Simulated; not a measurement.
**Geometry relaxation, with input and output: P**

P (Cmce, 4 atoms in the cell), computed with DFT r2SCAN, scalar-relativistic, plane waves, PAW, no spin polarisation.

The structure derives from an entry of the Crystallography Open Database. Figures and captions count atoms from 1; the log counts them from 0 in places.

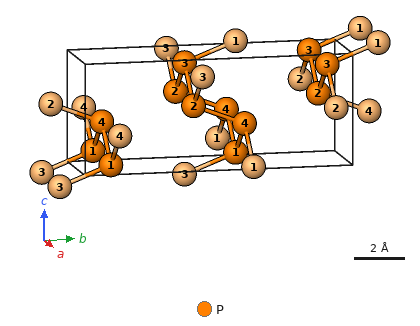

The structure as given in the input (ball-and-stick view of the cell 2 times as large as that of the calculation, set on its symmetry axes, seen slightly off an axis; neighbours outside the cell are drawn fainter; atoms are numbered from 1 in the order of the input).

Results in brief:

| quantity | value |
| --- | --- |
| outcome | converged |
| space group (tolerance 0.01 Å) | Cmce (64) |
| electrons treated | 20 |
| free energy | −3036.6581 eV |
| Fermi energy | 6.739 eV |
| gap on the k-point mesh | 0.25 eV |
| pressure | 0.00 GPa |
| final volume | 82.86 Å³ |
| largest force (length of the vector) at the end | 0.004 eV/Å |
| final cell | a = 5.752 Å, b = 5.752 Å, c = 4.558 Å, α = 90.00°, β = 90.00°, γ = 146.66° |
| hardware | 1 thread of Arm Neoverse V1, 24 GiB of memory available, shared host |
| wall time | 87 s |
| peak memory | 0.88 GiB |

The input:
```yaml
crystal:
  lattice:
    - [1.6496884135, -5.5100199363, 0.0]
    - [1.6496884135, 5.5100199363, 0.0]
    - [0.0, 0.0, 4.558024618]
  atoms:
    - { symbol: P, position: [0.9046105601, 0.0953894399, 0.0885270107] }
    - { symbol: P, position: [0.5953894399, 0.4046105601, 0.5885270107] }
    - { symbol: P, position: [0.0953894399, 0.9046105601, 0.9114729893] }
    - { symbol: P, position: [0.4046105601, 0.5953894399, 0.4114729893] }
basis:
  ecutwfc: 500
kpoints:
  mp_grid: { grid: [12, 12, 8] }
hamiltonian:
  xc: r2scan
scf:
  occupations: { method: gaussian, width: 0.01 }
output:
  forces: true
  stress: true
  eigenvalues: true
  write_density: true
  write_potential: true
  elf: true
  volumetric_format: npy
relax:
  adjacent_minimum: "off"
  f_tol: 0.005
  max_steps: 80
  cell: { stress_tol: 0.05 }
```

Run as:
```bash
dft run input.yaml --threads 1 --pin off --max-ram 2560MiB --backend cpu --events-out ev --progress --plain --runs-dir out
```

Output:
```
Engine: dft, aarch64-unknown-linux-gnu
Pseudopotentials: kind: paw
Pseudopotential: P, paw, valence charge 5, recommended cutoff 500 eV (meta_gga), P.paw
Functional definition: r2SCAN
  parameter k0 = 0.174
  parameter k1 = 0.065
  parameter a1 = 4.9479
  exchange = r2scan_x(k0 = k0, k1 = k1, a1 = a1)
  correlation = r2scan_c
Crystal: 4 atoms, lattice volume = 82.863 Å³
Basis set: ecut = 500 eV, 2107 PW (Γ), exchange–correlation on 180×180×144 points (64 copies of the dense FFT grid, shifted against one another)
Bands: 14, of which v1, the nominal top of the filled ones, is band 10 counted from 1 (9 counted from 0)
Symmetry: 8 space group operations
Space group: Cmce (ITA 64), of the structure as read, at distance tolerance 4.4e-5 Å
k-points: 215 of 1152
Non-local potential: P, projectors of the file, l = 0: 2, l = 1: 2, l = 2: 2
PAW form: soft (Blöchl's): semilocal exchange-correlation on the pseudo side does not see the compensation charge
PAW frozen core: P, regenerated for the run's functional (the file was generated under x = pbe(κ = 0.804, μ = 0.2195149727645171), c = pbe(β = 0.06672455060314922))
PAW one-centre angular grid: P, 302 points (default); XC on 160 Gauss nodes
Initial density: superposition of atomic densities (neutral atoms: chi_scale 0, normalization atom), corrected by the library's trained network
Initial wavefunctions: pseudopotential atomic-orbital guess
Functional: x = r2scan, c = r2scan; τ floored in thin density (d = 2e-4 eV/Å³)
SCF iter   1: F=—  HF=-3036.628807 eV  |F-HF|=—  |Δ(HF+E_count)|=         —  Δρ=4.61e-3  dr2=2.13e-2  dr2_τ=3.24e-2  ethr=1.77e-3  ⟨swp⟩=8.0  Hψ=23111  notcnv=0
preconditioner: auto → none  [insulator: Δε(μ)=0.227 eV  Ē_g=9.435 eV  σ=0.010 eV  W_gap=1.00  n_scr=12 (ndim 8)  ℏωp=18.2 eV  f_vac=0.000  D(μ)=0.00/eV (n_scr^D=0)  ε∞_Penn≈4.7]
SCF iter   2: F=—  HF=-3036.658156 eV  |F-HF|=—  |Δ(HF+E_count)|=   2.93e-2  Δρ=2.24e-3  dr2=3.39e-3  dr2_τ=1.20e-4  ethr=1.06e-4  ⟨swp⟩=3.7  Hψ=8706  notcnv=0
SCF iter   3: F=—  HF=-3036.658055 eV  |F-HF|=—  |Δ(HF+E_count)|=   1.01e-4  Δρ=1.08e-3  dr2=7.54e-4  dr2_τ=2.09e-5  ethr=1.69e-5  ⟨swp⟩=3.0  Hψ=5984  notcnv=0  defer=2
SCF iter   4: F=—  HF=-3036.658061 eV  |F-HF|=—  |Δ(HF+E_count)|=   6.41e-6  Δρ=2.55e-4  dr2=3.98e-5  dr2_τ=1.66e-6  ethr=3.77e-6  ⟨swp⟩=2.1  Hψ=5384  notcnv=0  defer=2
SCF iter   5: F=—  HF=-3036.658084 eV  |F-HF|=—  |Δ(HF+E_count)|=   2.29e-5  Δρ=4.98e-5  dr2=1.56e-6  dr2_τ=5.90e-8  ethr=1.99e-7  ⟨swp⟩=2.8  Hψ=6212  notcnv=0
SCF iter   6: F=-3036.658085 eV  HF=-3036.658085 eV  |F-HF|=2.22e-8  |Δ(HF+E_count)|=   9.79e-7  Δρ=6.96e-6  dr2=2.87e-8  dr2_τ=1.09e-9  ethr=5.00e-10  ⟨swp⟩=11.4  Hψ=29556  notcnv=0
SCF 1 converged in 6 iterations: F = -3036.658085 eV  dr2 = 2.87e-8
  Residual-converged pass: ⟨swp⟩=1.2  Hψ=3951  notcnv=0  max |occ|·‖R‖ = 7.1e-9 eV (tolerance 1.0e-8 eV)  dr2=2.87e-8  dr2_τ=1.09e-9  dr2_onsite=6.38e-10  max |Δocc| = 1.6e-77
  greatest PAW one-centre occupation: 0.806 electrons in one spin orbital (limit 2), on the P atom at site 3 (counted from 0), in its partial waves of l = 0
relax step   1: F+E_penalty+E_count = -3036.65808525 eV  Δ(F+E_penalty+E_count) = +0.000e0 eV  max|allowed force component| = 3.238e-3 eV/Å  Δτ_max = 0.0000 Å  P = -0.005 GPa  Ω = 82.863 Å³  (6 SCF iters, dr2 threshold 1.00e-7 eV, accepted)
Initial density: handed on by an earlier stage of this run
Initial wavefunctions: pseudopotential atomic-orbital guess (no wavefunctions were taken with the density)
iter 1 solved again at ethr=1.14e-6 eV; its pass at ethr=3.10e-3 eV (dr2=2.27e-4 eV) is discarded
SCF iter   1: F=—  HF=-3036.658077 eV  |F-HF|=—  |Δ(HF+E_count)|=         —  Δρ=7.25e-6  dr2=2.73e-8  dr2_τ=1.20e-9  ethr=1.14e-6  ⟨swp⟩=4.1  Hψ=32843  notcnv=0
eigensolver tolerance schedule: the retry pair's looser diagonalisation over-reported the residual by 8311.21 of it (diagonalisation noise at an unbounded share of the residual, at the tolerance the schedule requests for it); recorded, not acted on — ethr = c·dr2/N_el stays at c = 1.0e-1
preconditioner: auto → none  [insulator: Δε(μ)=0.251 eV  Ē_g=9.436 eV  σ=0.010 eV  W_gap=1.00  n_scr=12 (ndim 8)  ℏωp=18.2 eV  f_vac=0.000  D(μ)=0.00/eV (n_scr^D=0)  ε∞_Penn≈4.7]
SCF iter   2: F=—  HF=-3036.658085 eV  |F-HF|=—  |Δ(HF+E_count)|=   8.51e-6  Δρ=3.78e-6  dr2=5.53e-9  dr2_τ=4.59e-10  ethr=1.37e-10  ⟨swp⟩=4.0  Hψ=7843  notcnv=0
SCF iter   3: F=—  HF=-3036.658085 eV  |F-HF|=—  |Δ(HF+E_count)|=   8.14e-9  Δρ=1.71e-6  dr2=1.35e-9  dr2_τ=6.16e-11  ethr=2.76e-11  ⟨swp⟩=2.3  Hψ=4733  notcnv=0
SCF iter   4: F=—  HF=-3036.658085 eV  |F-HF|=—  |Δ(HF+E_count)|=   2.08e-9  Δρ=2.48e-7  dr2=8.62e-11  dr2_τ=3.51e-12  ethr=6.73e-12  ⟨swp⟩=2.0  Hψ=5160  notcnv=0
SCF iter   5: F=-3036.658085 eV  HF=-3036.658085 eV  |F-HF|=2.73e-12  |Δ(HF+E_count)|=  1.46e-11  Δρ=7.31e-8  dr2=2.90e-12  dr2_τ=1.59e-13  ethr=1.00e-12  ⟨swp⟩=8.7  Hψ=19073  notcnv=0
SCF 2 converged in 5 iterations: F = -3036.658085 eV  dr2 = 2.90e-12
relax step   2: F+E_penalty+E_count = -3036.65808526 eV  Δ(F+E_penalty+E_count) = -1.036e-8 eV  max|allowed force component| = 3.234e-3 eV/Å  Δτ_max = 0.0000 Å  P = -0.005 GPa  Ω = 82.863 Å³  stress off target by 2.89e-2 GPa  SCF on the basis re-selected at this cell (its energy is not comparable with the rows above)  (5 SCF iters)
```

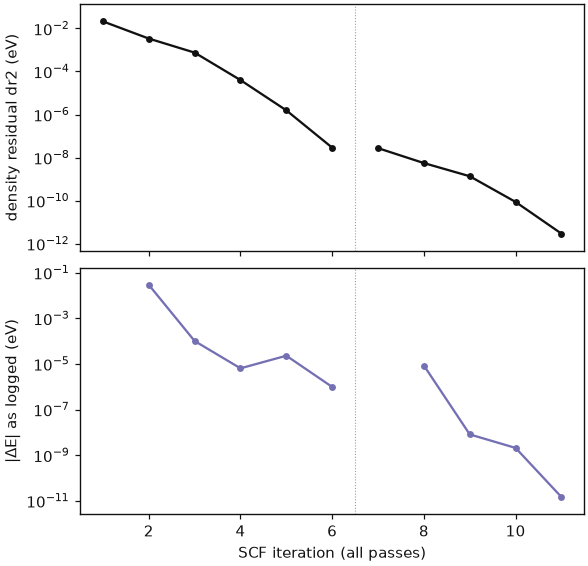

Convergence of the self-consistent field: density residual dr2 and size of the energy change against the SCF iteration. The dotted lines part the SCF passes of the relaxation: geometry steps, rejected trials and re-solves on a re-selected basis. The passes take 6 and 5 iterations.

```
basis re-selected at this cell: Δ(F+E_penalty+E_count) = -1.036e-8 eV, ΔP = -0.000 GPa vs the last step (what re-selecting the basis moved, of the pressure what is left beyond the Pulay correction that the steps carried, after the strain that the cell walked since its last selection, with what the two solves' SCF thresholds leave and, on support functions, any second-order correction that the steps lacked; it is no measure of the basis error at this ecutwfc). This SCF's stress stands 2.89e-2 GPa from its target on what of the cell is left free (relax.cell.stress_tol is 5.00e-2 GPa) and its largest allowed force component is 3.23e-3 eV/Å (relax.f_tol is 5.00e-3 eV/Å): within both
SCF converged after 5 iterations
Free energy (F): -3036.658085 eV
Harris-Foulkes:  -3036.658085 eV  (|F-HF|=2.73e-12)
Internal energy: -3036.658085 eV  (E = F + TS)
E sigma→0 (E₀):  -3036.658085 eV
Fermi energy:    6.739405 eV
--- Per-component energies (eV) ---
  E_band       = -10.066422
  E_kinetic    = 279.272217
  E_local      = -345.792211  (includes V_loc(G=0)·N_el)
  E_nonlocal   = 133.177801
  E_hartree    = 101.006698
  E_xc         = -232.574771
  E_vxc        = -259.464048  (∫ρ·V_xc dr)
  E_paw        = -2303.040363  (= ΣΔE_a)
  E_vpaw       = -31.347207  (= ΣTr[D̂ρ^β])
  E_aug_tail   = 0.000002  (compensation charges beyond the density's cutoff)
  E_vtau       = 12.073642  (kinetic-family band-sum trace: ∫τ·v_τ [+ j·A + Jᵃ·Aᵃ] dr)
  E_ewald      = -668.344090
  E_core_change = -0.363369  (= ΣΔE_core)
  E_smearing   = -0.000000  (= −TS)
  E_closure    = 0.000000  (closes the sum)
  Σ components = -3036.658085   (vs F -3036.658085, Δ=0.00e0)
--- Forces (eV/Å), atoms counted from 1 ---
  atom   1  P      0.00000000     0.00323401     0.00225800
  atom   2  P      0.00000000    -0.00323401     0.00225800
  atom   3  P      0.00000000    -0.00323401    -0.00225800
  atom   4  P      0.00000000     0.00323401    -0.00225800
  max |Σ_I F_I| component: 0.00e0 eV/Å
--- Stress (GPa, compression-positive) ---
       -0.014815       0.000000       0.000000
        0.000000       0.028903       0.000000
        0.000000       0.000000      -0.028588
  P = ⅓ Tr σ = -0.0048 GPa (-0.048 kbar)
--- Band table (eV; the first three rows and the last of 215) ---
  k-point 0: bands = ["-9.9086", "-7.0586", "-3.6093", "-0.4073", "1.5019", "1.5567", "2.3621", "3.7556", "3.9327", "5.3910", "7.3162", "7.8885", "8.7747", "9.6003"]
  k-point 1: bands = ["-9.8257", "-7.1966", "-3.5976", "-0.5701", "1.2687", "1.8854", "2.4232", "3.8864", "4.2724", "4.8079", "7.7954", "8.1276", "8.6497", "9.5129"]
  k-point 2: bands = ["-9.5815", "-7.5813", "-3.4763", "-1.1245", "1.1913", "2.5995", "2.7314", "3.7413", "3.8326", "5.1458", "8.1071", "8.3249", "9.1599", "9.3827"]
  k-point 214: bands = ["-8.6296", "-8.6296", "-3.0762", "-3.0762", "3.1627", "3.1627", "3.6792", "3.6792", "4.5839", "4.5839", "8.2676", "8.2676", "9.4496", "9.4496"]
--- Relaxed structure (1 steps of the walk, 1 accepted, 1 SCFs on fresh bases) ---
  F+E_penalty+E_count = -3036.65808526 eV   max|allowed force component| = 3.234e-3 eV/Å   (the final SCF, on the basis selected at the relaxed cell)
  cell:  # Å, volume = 82.8632 Å³
    - [1.6496884135, -5.5100199363, 0.0]
    - [1.6496884135, 5.5100199363, 0.0]
    - [0.0, 0.0, 4.558024618]
  atoms:
    - { symbol: P, position: [0.9046105600999998, 0.09538943989999993, 0.0885270107] }
    - { symbol: P, position: [0.5953894398999999, 0.4046105601, 0.5885270107] }
    - { symbol: P, position: [0.09538943989999993, 0.9046105600999998, 0.9114729893] }
    - { symbol: P, position: [0.4046105601, 0.5953894398999999, 0.4114729893] }
```

Trajectory as extended XYZ (Å, eV, eV/Å), 2 frames, from step=1 to step=2:
```
4
Lattice="1.6497 -5.5100 0.0000 1.6497 5.5100 0.0000 0.0000 0.0000 4.5580" Properties=species:S:1:pos:R:3:forces:R:3 step=1 energy=-3036.65809 pressure_GPa=-0.00
P     1.6497   -4.4588    0.4035    0.0000   0.0032   0.0023
P     1.6497   -1.0512    2.6825    0.0000  -0.0032   0.0023
P     1.6497    4.4588    4.1545    0.0000  -0.0032  -0.0023
P     1.6497    1.0512    1.8755    0.0000   0.0032  -0.0023
4
Lattice="1.6497 -5.5100 0.0000 1.6497 5.5100 0.0000 0.0000 0.0000 4.5580" Properties=species:S:1:pos:R:3:forces:R:3 step=2 energy=-3036.65809 pressure_GPa=-0.00
P     1.6497   -4.4588    0.4035    0.0000   0.0032   0.0023
P     1.6497   -1.0512    2.6825    0.0000  -0.0032   0.0023
P     1.6497    4.4588    4.1545    0.0000  -0.0032  -0.0023
P     1.6497    1.0512    1.8755    0.0000   0.0032  -0.0023
```

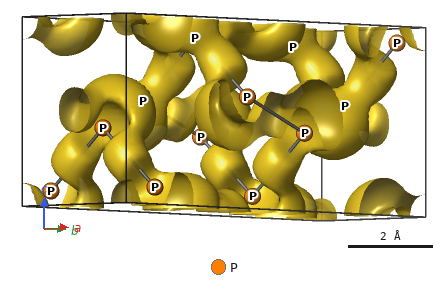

Isosurface of the electron localisation function at 0.75 (yellow), seen at an oblique angle. Core shells and regions of very low density are left out. Sticks mark near contacts. The outline is the cell set on symmetry axes. Profiles from the grid: P–P (2.21 Å): the ELF peaks at about 0.90 between the atoms, as expected for localised, shared-pair bonding. P–P (2.25 Å): the ELF peaks at about 0.90 between the atoms (localised, shared-pair bonding). The fields are those of the smooth PAW valence density.

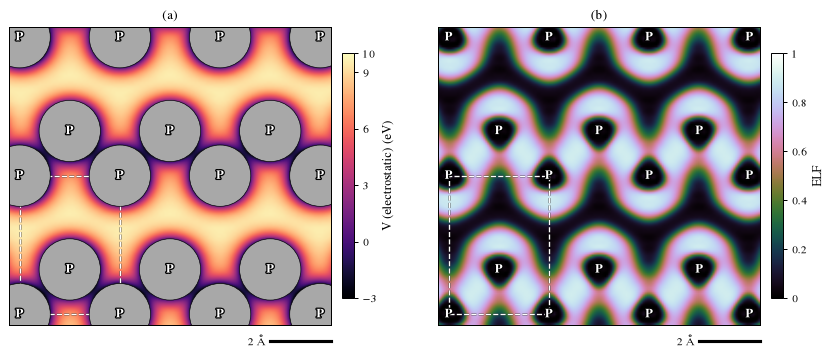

(a) electrostatic potential (local pseudopotential plus Hartree) felt by an electron; (b) ELF on the (010) plane of the conventional cell. Grey discs, where drawn, cover atomic cores. The section cuts through P sites. P–P (2.21 Å): the ELF peaks at about 0.90 between the atoms, which marks localised, shared-pair bonding. Outside the cores the potential energy rises away from the atoms and is highest about 1.9 Å from the nearest atoms; outside the discs it spans about 12 eV, and its zero is arbitrary.

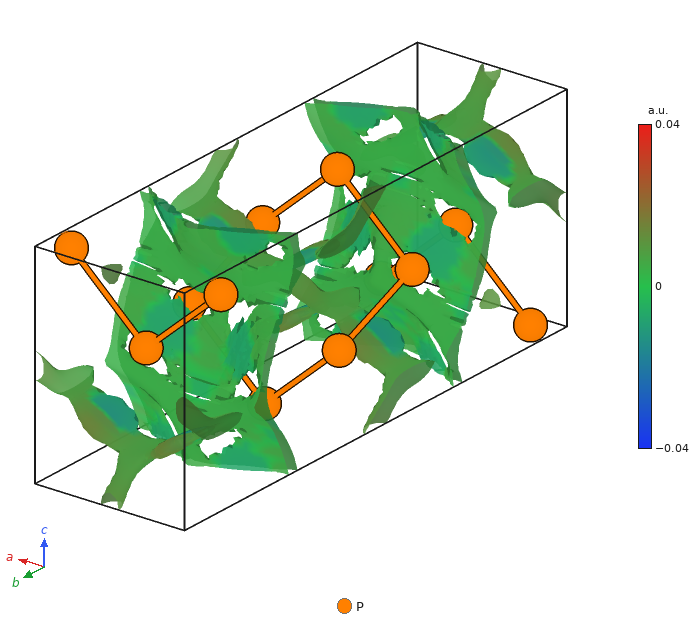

Non-covalent interaction (NCI) plot: the surface where the reduced density gradient is 0.4, for densities under 0.05 a.u., coloured by sign(λ₂)ρ; seen at an oblique angle. The outline is the cell set on symmetry axes.
